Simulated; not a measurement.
Start from this file.

```yaml
crystal:
  lattice:
    - [6.16823, 0.00000, 0.00000]
    - [0.00000, 6.16823, 0.00000]
    - [0.00000, 0.00000, 5.04940]
  atoms:
    - { symbol: Ta, position: [0.33642, 0.66358, 0.80199] }
    - { symbol: Ta, position: [0.83642, 0.83642, 0.69801] }
    - { symbol: Ta, position: [0.16358, 0.83642, 0.30199] }
    - { symbol: Ta, position: [0.66358, 0.66358, 0.19801] }
    - { symbol: Si, position: [0.00000, 0.50000, 0.50000] }
    - { symbol: Si, position: [0.00000, 0.50000, 0.00000] }
    - { symbol: Ta, position: [0.83642, 0.16358, 0.30199] }
    - { symbol: Ta, position: [0.33642, 0.33642, 0.19801] }
    - { symbol: Ta, position: [0.66358, 0.33642, 0.80199] }
    - { symbol: Ta, position: [0.16358, 0.16358, 0.69801] }
    - { symbol: Si, position: [0.50000, 0.00000, 0.00000] }
    - { symbol: Si, position: [0.50000, 0.00000, 0.50000] }
```

Q: Work out the structure from the coordinates.

A: The solid is Ta₂Si. Symmetry: I-42m (No. 121), body-centred tetragonal lattice. Cell content: 8 Ta, 4 Si, that is 4 formula units. With all contacts inside bonding distance counted, the coordination numbers are Ta 9 and Si 10. Some metal-metal contacts may not be counted.

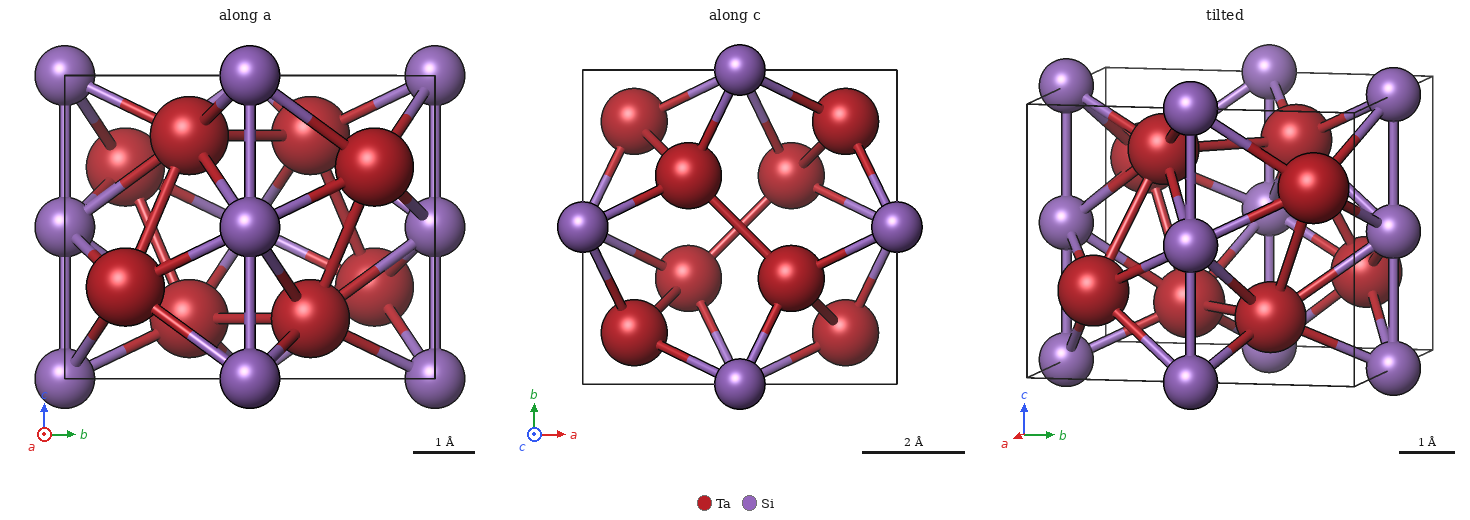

The crystal in a ball-and-stick representation, seen along the a axis, along the c axis and slightly off an axis. Lines trace the edges of the conventional unit cell. Colours: tantalum red, silicon purple.

It derives from a structure listed in the Materials Project. The cell was then strained or its atoms displaced on purpose. A calculation with the program used it as input.

At this level of theory the run's own cell isn't at rest (compressed, at 9 GPa and forces up to 4.0 eV/Å), so its distances can differ from those at equilibrium, the more so the softer the solid.

The r2SCAN single point behind this (6 atoms in its input) needed 21 s on 2 threads of virtual AMD Turin (Zen 5), with a peak memory of 0.96 GiB. Command: `dft run input.yaml --threads 2 --pin off --max-ram 5120MiB --backend cpu --events-out ev --progress --plain --runs-dir out`. The host was shared, and the program was a development build.
